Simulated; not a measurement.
```cif
data_structure
_symmetry_space_group_name_H-M 'P 1'
_symmetry_Int_Tables_number 1
_cell_length_a 6.0749
_cell_length_b 6.0749
_cell_length_c 6.0749
_cell_angle_alpha 90.000
_cell_angle_beta 90.000
_cell_angle_gamma 90.000
_cell_volume 224.19
loop_
_atom_site_label
_atom_site_type_symbol
_atom_site_fract_x
_atom_site_fract_y
_atom_site_fract_z
_atom_site_occupancy
La1 La 0.00000 0.00000 0.00000 1
La2 La 0.50000 0.50000 0.00000 1
La3 La 0.50000 0.00000 0.50000 1
La4 La 0.00000 0.50000 0.50000 1
P1 P 0.50000 0.00000 0.00000 1
P2 P 0.00000 0.50000 0.00000 1
P3 P 0.00000 0.00000 0.50000 1
P4 P 0.50000 0.50000 0.50000 1
```

Space group Fm-3m; started from the measured structure prototype, which need not be the ambient phase.

All numbers below come from an electronic-structure code, DFT, PBE, plane waves, PAW.

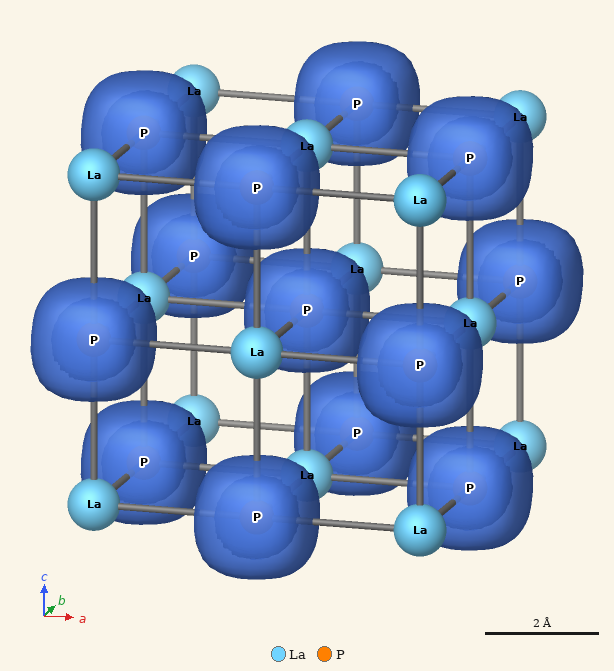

LaP. Isosurface of the electron localisation function at 0.8 (blue), seen slightly off an axis. Only the valence region is drawn (cores and ρ < 0.01 e/Å³ removed). Sticks mark near contacts.

What do the ELF domains correspond to?

At this value the surface marks out four regions wrapped around P (the valence shell of each), counted in one cell of 8 atoms. Any copies at cell faces, edges or corners count once. Profiles from the grid: La–P (3.04 Å): the ELF peaks at about 0.85 in the valence shell of P, 0.9 Å from its nucleus, and drops to about 0.20 between the two atoms.

Cost: the PBE single point behind this (2 atoms in its input) needed 0.76 s on 4 threads of Arm Neoverse V1, with a peak memory of 0.34 GiB. The command was `dft run input.yaml --threads 4 --pin off --max-ram 4608MiB --backend cpu --events-out ev --progress --plain --runs-dir out`. The host was shared, and the program was a development build.
